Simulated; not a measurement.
**Hf$_{16}$SiO$_{32}$: single-point calculation (part 1 of 2)**

System: Hf$_{16}$SiO$_{32}$ (defect cell, 49 atoms in the cell).
Method: DFT PBE, scalar-relativistic, plane waves, PAW, spin-polarised.

The structure derives from a Materials Project entry.

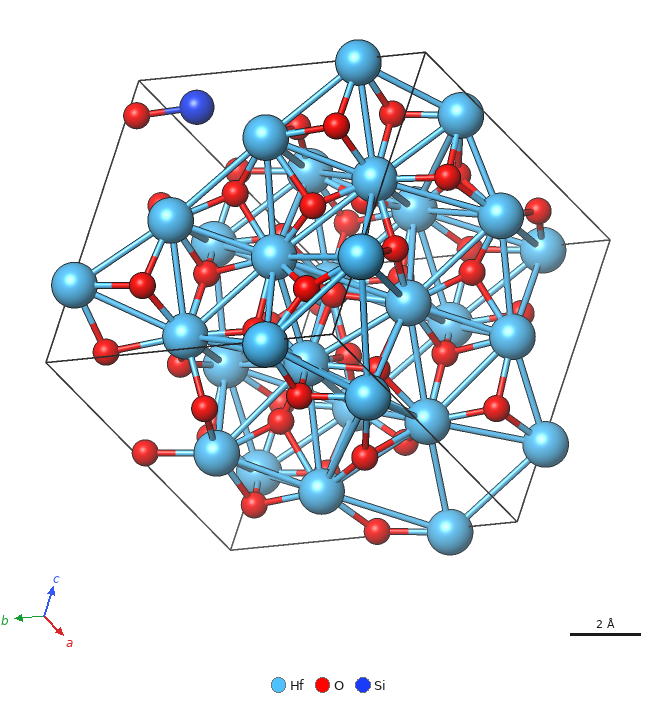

**Figure 1.** The structure (ball-and-stick view of the cell of the calculation, seen at an oblique angle). An atom can appear more than once, as a periodic image.

## Results in brief

- outcome: converged
- electrons treated: 612
- free energy: −270411.5056 eV
- Fermi energy: 19.421 eV
- gap on the k-point mesh: 0.79 eV
- net moment of the cell: 0.00 μB
- integrated absolute moment: 0.00 μB
- largest force (length of the vector): 0.039 eV/Å
- hardware: 4 threads of Arm Neoverse V1, 24 GiB of memory available, shared host
- wall time: 4.9 min (CPU time 20 min)
- peak memory: 4.8 GiB

## Remarks

The program warns: starting moments were lost or changed. Spin–orbit coupling is left out, which matters for Hf.

## The input
```yaml
crystal:
  lattice:
    - [-5.080319, 5.164867, 4.890884]
    - [5.080319, -5.164867, 4.890884]
    - [5.080319, 5.164867, -4.890884]
  atoms:
    - { symbol: Hf, position: [0.0074677096, -0.0042033208, 0.2792009591] }
    - { symbol: Hf, position: [0.5179087641, 0.5185890883, 0.2933393473] }
    - { symbol: Hf, position: [0.501980669, -0.0199292169, 0.7516329395] }
    - { symbol: Hf, position: [-0.0093369502, 0.4659938063, 0.7380697716] }
    - { symbol: Hf, position: [0.7405041099, 0.0063057313, 0.4844463254] }
    - { symbol: Hf, position: [0.2266883047, 0.5035554779, 0.4751863679] }
    - { symbol: Hf, position: [0.3229261313, 0.0840280491, 0.9992677902] }
    - { symbol: Hf, position: [0.7392807503, 0.5099076473, 0.9857346803] }
    - { symbol: Hf, position: [0.7406993576, 0.2115945476, 0.2045510679] }
    - { symbol: Hf, position: [0.2147786215, 0.7188271189, 0.2083446018] }
    - { symbol: Hf, position: [0.2227330392, 0.2299879408, 0.7201690676] }
    - { symbol: Hf, position: [0.7041885833, 0.6966392831, 0.7139074756] }
    - { symbol: Hf, position: [0.0284101573, 0.254934261, 0.0080590148] }
    - { symbol: Hf, position: [0.5193293484, 0.7377798137, -0.0025463001] }
    - { symbol: Hf, position: [0.5081081303, 0.2156805729, 0.4705624671] }
    - { symbol: Hf, position: [0.0253890024, 0.7415696803, 0.4951268244] }
    - { symbol: O, position: [0.9557978339, 0.4539865444, -0.0175330155] }
    - { symbol: O, position: [0.4762565636, 0.9578816928, -0.0073053749] }
    - { symbol: O, position: [0.4489592501, 0.4435710149, 0.4846643878] }
    - { symbol: O, position: [0.9621541571, 0.9561160266, 0.4932934527] }
    - { symbol: O, position: [0.2920509296, 0.3049600596, 0.0058755558] }
    - { symbol: O, position: [0.7857782126, 0.7778723002, -0.0042891263] }
    - { symbol: O, position: [0.7787359027, 0.2635988706, 0.4756203834] }
    - { symbol: O, position: [0.2831009184, 0.7774890071, 0.4812363902] }
    - { symbol: O, position: [0.7575852164, -0.0067903908, 0.2398079305] }
    - { symbol: O, position: [0.2672047545, 0.5188900055, 0.2426971538] }
    - { symbol: O, position: [0.2599105801, 0.0026597813, 0.7299773] }
    - { symbol: O, position: [0.7157131615, 0.4557008837, 0.7210379376] }
    - { symbol: O, position: [0.5391169598, 0.2763667326, 0.2609500146] }
    - { symbol: O, position: [0.9870346126, 0.732036035, 0.2377465923] }
    - { symbol: O, position: [0.9770255715, 0.2127200666, 0.7446581682] }
    - { symbol: O, position: [0.4796431527, 0.7228279964, 0.7385709802] }
    - { symbol: O, position: [0.2770767101, 0.1215733148, 0.4998877773] }
    - { symbol: O, position: [0.791464515, 0.6198332837, 0.5118584906], spin: 0.2 }
    - { symbol: O, position: [0.7688950606, 0.0883188665, 0.957282218] }
    - { symbol: O, position: [0.2598623009, 0.6036842527, 0.9697300336] }
    - { symbol: O, position: [0.9595262605, 0.4620763347, 0.3016354907] }
    - { symbol: O, position: [0.4717002003, 0.9325520992, 0.3013556513] }
    - { symbol: O, position: [0.4721068837, 0.464522833, 0.8340343861] }
    - { symbol: O, position: [0.9879755177, 0.9555233651, 0.8631484539], spin: 0.2 }
    - { symbol: O, position: [0.5957626983, 0.2669761996, -0.0129243147] }
    - { symbol: O, position: [0.1897966428, 0.963931245, 0.1597393197], spin: 0.2 }
    - { symbol: O, position: [0.1135352331, 0.3249745463, 0.5639703952] }
    - { symbol: O, position: [0.6179544094, 0.7897504731, 0.5250000364] }
    - { symbol: O, position: [0.0814157317, 0.2204918309, 0.2382372549] }
    - { symbol: O, position: [0.6389673431, 0.6510070511, 0.1821248427] }
    - { symbol: O, position: [0.6223971656, 0.1234237312, 0.6460961816] }
    - { symbol: O, position: [0.1271155474, 0.6312137841, 0.6472337054], spin: 0.2 }
    - { symbol: Si, position: [0.0568936573, 0.8096666219, 0.9243104821], spin: 0.2 }
magnetization:
  spin_polarized: true
basis:
  ecutwfc: 420
  fft_grid_basis: typed
kpoints:
  mp_grid: { grid: [2, 2, 2] }
hamiltonian:
  xc: pbe
  pseudopotentials: { kind: paw }
scf:
  occupations: { method: gaussian, width: 0.05 }
output:
  forces: true
  stress: false
  eigenvalues: true
  bader: true
  write_density: true
  volumetric_format: npy
  populations: true
```

Run as:
```bash
dft run input.yaml --threads 4 --pin off --max-ram 10240MiB --backend cpu --events-out ev --progress --plain --runs-dir out
```

## Output
```
Engine: dft, aarch64-unknown-linux-gnu
Pseudopotentials: kind: paw
Pseudopotential: Hf, paw, valence charge 26, recommended cutoff 420 eV (normal), Hf.paw
Pseudopotential: O, paw, valence charge 6, recommended cutoff 420 eV (normal), O.paw
Pseudopotential: Si, paw, valence charge 4, recommended cutoff 420 eV (normal), Si.paw
Functional definition: PBE
  parameter kappa = 0.804
  parameter beta = 0.06672455060314922
  exchange = pbe_x(kappa = kappa, mu = beta*pi^2/3)
  correlation = pbe_c(beta = beta)
Crystal: 49 atoms, lattice volume = 513.331 Å³
Basis set: ecut = 420 eV, 10089 PW (Γ), exchange–correlation on 120×120×120 points (8 copies of the dense FFT grid, shifted against one another)
Bands: 368, of which v1, the nominal top of the filled ones, is band 306 counted from 1 (305 counted from 0)
Symmetry: 1 space group operations
Space group: P1 (ITA 1), of the structure as read, at distance tolerance 8.0e-5 Å
Magnetic group: BNS 1.1 (UNI 1), of the structure as read, at distance tolerance 8.0e-5 Å
k-points: 8
Non-local potential: Hf, projectors of the file, l = 0: 3, l = 1: 2, l = 2: 2, l = 3: 3
Non-local potential: O, projectors of the file, l = 0: 2, l = 1: 2, l = 2: 1
Non-local potential: Si, projectors of the file, l = 0: 2, l = 1: 2, l = 2: 2
PAW form: soft (Blöchl's): semilocal exchange-correlation on the pseudo side does not see the compensation charge
PAW one-centre angular grid: Hf, 590 points (default); XC on 64 Gauss nodes
PAW one-centre angular grid: O, 110 points (default); XC on 64 Gauss nodes
PAW one-centre angular grid: Si, 110 points (default); XC on 64 Gauss nodes
Initial density: superposition of atomic densities (chi_scale 0.1, normalization cell, long waves kept (reshape's long-wave potential 0.12 eV rms))
Starting moments: Σ|m| = 1 μB on 5 of 49 sites
Initial wavefunctions: pseudopotential atomic-orbital guess
Functional: x = pbe(κ = 0.804, μ = 0.2195149727645171), c = pbe(β = 0.06672455060314922)
SCF iter   1: F=—  HF=-270416.020411 eV  |F-HF|=—  |Δ(HF+E_count)|=         —  Δρ=5.00e-2 (↑5.00e-2 ↓4.68e-2)  dr2=5.01e1  dr2_m=1.18e-1  M=0.000 μB ∫|m|=0.134 μB  β_m=0.30  ethr=3.10e-3  ⟨swp⟩=5.1  Hψ=17980  notcnv=0  defer=449
Mixer restart at iter 1: flushing history
preconditioner: auto → Resta (q_TF=auto, 2.809 Å⁻¹)  ε∞=5.4  [insulator: Δε(μ)=0.862 eV  Ē_g=18.914 eV  σ=0.050 eV  W_gap=1.00  n_scr=192 (ndim 8)  ℏωp=39.5 eV  f_vac=0.000  D(μ)=0.00/eV (n_scr^D=0)  ε∞_Penn≈5.4]
spin=Collinear: Resta preconditioning applied to the charge; magnetization (m = ρ↑ − ρ↓) channel mixes plain (no charge-response kernel on spin).
SCF iter   2: F=—  HF=-270407.794909 eV  |F-HF|=—  |Δ(HF+E_count)|=    8.23e0  Δρ=3.00e-2 (↑3.00e-2 ↓2.91e-2)  dr2=1.79e1  dr2_m=6.42e-2  M=0.000 μB ∫|m|=0.096 μB  β_m=0.47  ethr=3.10e-3  ⟨swp⟩=2.0  Hψ=8768  notcnv=0  defer=906
SCF iter   3: F=—  HF=-270409.644544 eV  |F-HF|=—  |Δ(HF+E_count)|=    1.85e0  Δρ=1.35e-2 (↑1.27e-2 ↓1.35e-2)  dr2=3.55e0  dr2_m=9.14e-3  M=0.000 μB ∫|m|=0.048 μB  β_m=0.55  ethr=2.93e-3  ⟨swp⟩=2.2  Hψ=7591  notcnv=0  defer=903
SCF iter   4: F=—  HF=-270411.443561 eV  |F-HF|=—  |Δ(HF+E_count)|=    1.80e0  Δρ=4.87e-3 (↑4.87e-3 ↓4.84e-3)  dr2=4.66e-1  dr2_m=1.62e-4  M=0.000 μB ∫|m|=0.013 μB  β_m=0.61  ethr=5.79e-4  ⟨swp⟩=2.5  Hψ=11782  notcnv=0  defer=904
SCF iter   5: F=—  HF=-270411.483649 eV  |F-HF|=—  |Δ(HF+E_count)|=   4.01e-2  Δρ=2.14e-3 (↑2.14e-3 ↓2.12e-3)  dr2=9.09e-2  dr2_m=8.41e-6  M=0.000 μB ∫|m|=0.004 μB  β_m=0.78  ethr=7.61e-5  ⟨swp⟩=2.0  Hψ=9336  notcnv=0  defer=904
SCF iter   6: F=—  HF=-270411.508046 eV  |F-HF|=—  |Δ(HF+E_count)|=   2.44e-2  Δρ=8.85e-4 (↑8.85e-4 ↓8.84e-4)  dr2=1.28e-2  dr2_m=1.93e-7  M=0.000 μB ∫|m|=0.000 μB  β_m=0.66  ethr=1.49e-5  ⟨swp⟩=2.0  Hψ=10872  notcnv=0  defer=904
SCF iter   7: F=—  HF=-270411.502922 eV  |F-HF|=—  |Δ(HF+E_count)|=   5.12e-3  Δρ=3.17e-4 (↑3.14e-4 ↓3.17e-4)  dr2=1.95e-3  dr2_m=1.87e-7  M=0.000 μB ∫|m|=0.000 μB  β_m=0.83  ethr=2.09e-6  ⟨swp⟩=2.0  Hψ=11232  notcnv=0  defer=904
SCF iter   8: F=—  HF=-270411.505612 eV  |F-HF|=—  |Δ(HF+E_count)|=   2.69e-3  Δρ=1.98e-4 (↑1.94e-4 ↓1.98e-4)  dr2=6.69e-4  dr2_m=1.13e-7  M=0.000 μB ∫|m|=0.000 μB  β_m=0.72  ethr=3.18e-7  ⟨swp⟩=2.0  Hψ=10896  notcnv=0  defer=904
SCF iter   9: F=—  HF=-270411.505547 eV  |F-HF|=—  |Δ(HF+E_count)|=   6.48e-5  Δρ=6.34e-5 (↑6.12e-5 ↓6.34e-5)  dr2=7.92e-5  dr2_m=1.03e-7  M=0.000 μB ∫|m|=0.000 μB  β_m=0.78  ethr=1.09e-7  ⟨swp⟩=2.0  Hψ=10784  notcnv=0  defer=904
SCF iter  10: F=—  HF=-270411.505582 eV  |F-HF|=—  |Δ(HF+E_count)|=   3.52e-5  Δρ=2.65e-5 (↑2.65e-5 ↓2.59e-5)  dr2=1.32e-5  dr2_m=1.06e-8  M=0.000 μB ∫|m|=0.000 μB  β_m=0.88  ethr=1.29e-8  ⟨swp⟩=2.0  Hψ=10696  notcnv=0  defer=904
SCF iter  11: F=—  HF=-270411.505590 eV  |F-HF|=—  |Δ(HF+E_count)|=   7.99e-6  Δρ=1.56e-5 (↑1.53e-5 ↓1.56e-5)  dr2=4.77e-6  dr2_m=7.67e-10  M=0.000 μB ∫|m|=0.000 μB  β_m=0.81  ethr=2.15e-9  ⟨swp⟩=2.0  Hψ=10784  notcnv=0  defer=904
SCF iter  12: F=—  HF=-270411.505590 eV  |F-HF|=—  |Δ(HF+E_count)|=   4.46e-7  Δρ=5.36e-6 (↑5.36e-6 ↓5.34e-6)  dr2=5.74e-7  dr2_m=2.66e-11  M=0.000 μB ∫|m|=0.000 μB  β_m=0.76  ethr=7.79e-10  ⟨swp⟩=2.0  Hψ=10656  notcnv=0  defer=904
SCF iter  13: F=—  HF=-270411.505590 eV  |F-HF|=—  |Δ(HF+E_count)|=   8.70e-8  Δρ=2.69e-6 (↑2.67e-6 ↓2.69e-6)  dr2=1.40e-7  dr2_m=5.97e-12  M=0.000 μB ∫|m|=0.000 μB  β_m=0.65  ethr=9.38e-11  ⟨swp⟩=3.0  Hψ=10768  notcnv=0  defer=904
SCF iter  14: F=-270411.505590 eV  HF=-270411.505590 eV  |F-HF|=5.18e-9  |Δ(HF+E_count)|=   2.50e-9  Δρ=1.40e-6 (↑1.37e-6 ↓1.40e-6)  dr2=3.93e-8  dr2_m=6.07e-12  M=0.000 μB ∫|m|=0.000 μB  ethr=1.63e-11  ⟨swp⟩=10.2  Hψ=28681  notcnv=0
SCF 1 converged in 14 iterations: F = -270411.505590 eV  dr2 = 3.93e-8
  greatest PAW one-centre occupation: 0.999 electrons in one spin orbital (limit 2), on the Hf atom at site 13 (counted from 0), in its partial waves of l = 0
```

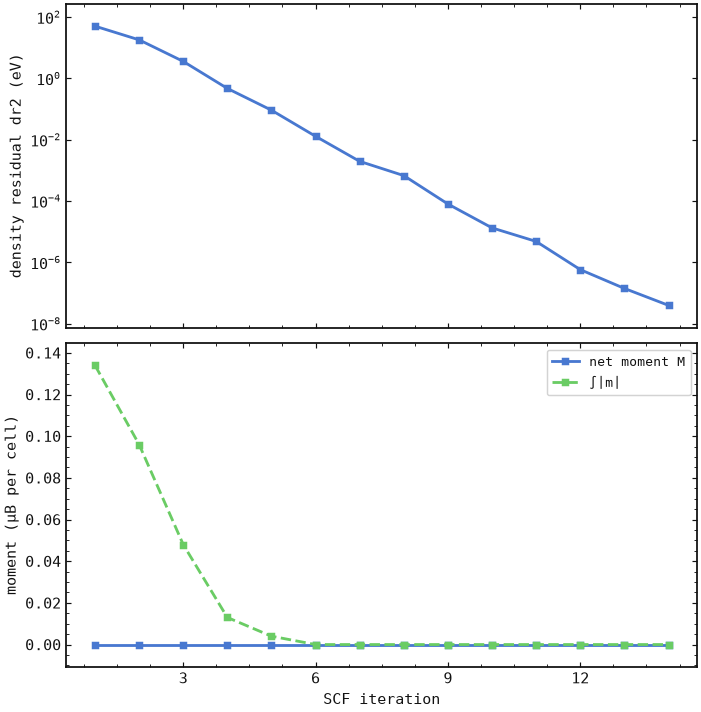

**Figure 2.** Convergence of the self-consistent field: density residual dr2 and magnetic moment against the SCF iteration. The residual falls at every step. The net moment stays at 0.0 μB per cell, and ∫|m| falls to zero.

```
WARN: the starting moments were not kept: the SCF closed with an absolute magnetisation of 3.3e-6 μB, where they sum to 1 μB in size (5 sites). That is at most 0.1 of that sum. Measured as dr2_m measures the in/out step, that magnetisation stands 5.2e-13 eV from none, at or under the dr2_threshold of 1.0e-7 eV: it is no larger than a step whose dr2_m would equal this threshold. The system may hold no moment; this SCF shows only that its start led to no more than that. To try another start: raise the starting moments (crystal.atoms[].spin, magnetization.per_species, magnetization.initial_magnetization, or on a non-collinear deck that types none of these the spinor_matrix: blocks that start its atoms; where the total moment is fixed, keep their sum and leave initial_magnetization as it is; typed ones take the place of any that the run laid by itself, positive ones on a crystal's lanthanoids without a Hubbard term where scf.initial_density.shell_occupations: [] is typed) or, if the notice of its spin-set hold's release reads "site moments contracting" or "site moments show no strong build", lengthen the hold (scf.mixing.spin_hold: { on: { confirm: 4 } }). Each may lead to a state that holds a moment. A second SCF, from the converged charge density, with the starting moments and any scf.initial_density.shell_occupations laid on it anew, would have followed, and was not run: the deck does not ask for one (magnetization.retry_lost_moments is false, the default). To let it run, set magnetization.retry_lost_moments: true and run the deck again, where that key's refused combinations let it; where memory then withholds it, that run's warning says so.
SCF converged after 14 iterations
Magnetization: 0.0000 μB (306.0000 up, 306.0000 down)
Absolute magnetization: 0.0000 μB (∫|ρ↑−ρ↓|, with the PAW one-centre terms)
Spin contamination: 0.0000 ħ² per cell (⟨S²⟩ above its minimum at these occupations)
Per-site moments (μB) at R_I (Å): [(-1.2540521264627122e-9, 0.8301744931608622), (-1.4735622463236753e-9, 0.8082879718599061), (4.483523952006987e-9, 0.812412387929977), (-2.0841568457525945e-8, 0.8419781844617371), (5.03870973542459e-9, 0.8254837393586395), (-5.47139467206349e-9, 0.8364749283484435), (-4.099593645724857e-8, 0.8378770522901391), (-7.3064300678620504e-9, 0.8369052486518673), (4.274056236083532e-9, 0.810035429717976), (-3.138962352871925e-8, 0.8219267262128557), (4.318549685154868e-9, 0.8219515283898534), (9.436602896654212e-8, 0.8757105335655876), (-7.291326321984158e-9, 0.8215552779174918), (4.98783069055269e-9, 0.8324774677559248), (1.960920016274292e-9, 0.827852170394988), (-2.3968232877410892e-8, 0.8238928298531777), (-5.3866743478543244e-8, 0.8723993696313594), (-1.2996182021781748e-8, 0.8378770522901391), (-9.30718211291978e-9, 0.8860964488045094), (-1.0920742328722051e-8, 0.876921530642895), (-1.0889112046641912e-8, 0.8385393576745791), (2.521313372685068e-9, 0.8757105335655876), (-7.568675174258362e-9, 0.8429573065970862), (-8.625058502247e-9, 0.8657491762921806), (-7.085790182159542e-9, 0.8579252303891437), (-1.123483924320564e-8, 0.8464570753209594), (-1.8566479491149066e-8, 0.8442082139064089), (7.99956248441988e-9, 0.8517569953258153), (-1.1645063288391233e-8, 0.8403854450797609), (-1.557881682175488e-8, 0.8754071724967657), (-8.820830364884968e-9, 0.8593220488249474), (-4.289469443279555e-9, 0.8760766940811384), (-2.8781876566120463e-9, 0.827852170394988), (1.4439425534388996e-7, 0.8238928298531777), (1.737993653601599e-9, 0.8215552779174918), (1.5098518834253603e-8, 0.8324774677559248), (-1.0312261109478878e-8, 0.810035429717976), (-2.154024838914001e-9, 0.8219267262128557), (6.549446302396872e-10, 0.8219515283898534), (6.811643115638979e-8, 0.7258558246987953), (-7.725238556454797e-9, 0.8369052486518673), (1.8950632293066962e-7, 0.7130848052705182), (-8.738654702943624e-9, 0.8256427209228835), (-6.388996352912673e-9, 0.8254837393586395), (-4.913392352224628e-9, 0.8301744931608622), (-5.946817741745489e-9, 0.8082879718599061), (3.3615655711261625e-9, 0.812412387929977), (1.3010346520469536e-7, 0.8419781844617371), (1.519183725860415e-8, 0.7130848052705182)]
Free energy (F): -270411.505590 eV
Harris-Foulkes:  -270411.505590 eV  (|F-HF|=5.18e-9)
Internal energy: -270411.505590 eV  (E = F + TS)
E sigma→0 (E₀):  -270411.505590 eV
Fermi energy:    19.420764 eV
--- Per-component energies (eV) ---
  E_band       = 1291.758103
  E_kinetic    = 12480.614509
  E_local      = -92245.872948  (includes V_loc(G=0)·N_el)
  E_nonlocal   = -18314.358877
  E_hartree    = 42551.620851
  E_xc         = -7244.661791
  E_vxc        = -7357.637975  (∫ρ·V_xc dr)
  E_paw        = -116423.152820  (= ΣΔE_a)
  E_vpaw       = 21625.689614  (= ΣTr[D̂ρ^β])
  E_aug_tail   = 0.079621  (compensation charges beyond the density's cutoff)
  E_ewald      = -91215.774134
  E_smearing   = -0.000000  (= −TS)
  E_closure    = -0.000000  (closes the sum)
  Σ components = -270411.505590   (vs F -270411.505590, Δ=0.00e0)
--- Forces (eV/Å), atoms counted from 1 ---
  atom   1  Hf     0.00395744     0.00023844     0.00541812
  atom   2  Hf     0.00208706    -0.01321094    -0.00062085
  atom   3  Hf    -0.00508895     0.02135345    -0.00323092
  atom   4  Hf     0.02133926     0.00612931     0.00281136
  atom   5  Hf    -0.00321456     0.00155802    -0.00589787
  atom   6  Hf    -0.01267212    -0.00279905     0.00875080
  atom   7  Hf    -0.02383951     0.00001934     0.03132541
  atom   8  Hf     0.00692412    -0.01354880     0.00745486
  atom   9  Hf    -0.01217453     0.01609811    -0.00065630
  atom  10  Hf    -0.02412146    -0.00866149    -0.01163209
  atom  11  Hf     0.00089845     0.00954369    -0.00834046
  atom  12  Hf     0.01371061    -0.00080707     0.00925748
  atom  13  Hf    -0.01257451     0.02501384    -0.00528024
  atom  14  Hf    -0.00176749     0.00038420     0.00755287
  atom  15  Hf    -0.00870275    -0.02405515    -0.00361041
  atom  16  Hf     0.00203371    -0.00541149    -0.00773070
  atom  17  O     -0.00064491    -0.00148234     0.00405725
  atom  18  O      0.00075380     0.00391951     0.00666317
  atom  19  O     -0.00963149    -0.00537933    -0.01215590
  atom  20  O      0.00380949    -0.00286567     0.00224671
  atom  21  O     -0.00280936    -0.01112430    -0.00122942
  atom  22  O     -0.00149100    -0.00123013     0.00305593
  atom  23  O      0.00201138    -0.00216853     0.00217992
  atom  24  O     -0.00556281    -0.00550096     0.00480534
  atom  25  O      0.00422683    -0.00558840    -0.00026377
  atom  26  O      0.00644291     0.00633383     0.00257519
  atom  27  O     -0.00127904    -0.00159402    -0.00041437
  atom  28  O      0.00844595     0.02391080     0.00987803
  atom  29  O     -0.00838233    -0.00110267    -0.00474878
  atom  30  O     -0.00704730     0.01371197    -0.00710260
  atom  31  O      0.00445097    -0.00360404     0.00515637
  atom  32  O      0.00078860    -0.00569225     0.00318386
  atom  33  O      0.00462048     0.00429420     0.00237835
  atom  34  O     -0.00420915    -0.00649829     0.00865046
  atom  35  O      0.00839062    -0.00705532    -0.01328887
  atom  36  O     -0.00011147    -0.00052820     0.00323249
  atom  37  O      0.00690345    -0.00066050     0.00330585
  atom  38  O     -0.00201174    -0.00230429    -0.00884421
  atom  39  O     -0.00716242    -0.00119739     0.00000154
  atom  40  O      0.02217492     0.00210135    -0.00715792
  atom  41  O      0.01123784    -0.00288724    -0.00931607
  atom  42  O      0.01922869    -0.01371169    -0.00547285
  atom  43  O     -0.00250194     0.00979104    -0.00297469
  atom  44  O      0.00599323    -0.00285815     0.00249673
  atom  45  O      0.01292103     0.00481668    -0.01034991
  atom  46  O     -0.01404233     0.00849316     0.00442161
  atom  47  O     -0.00746954    -0.00338777     0.00016136
```
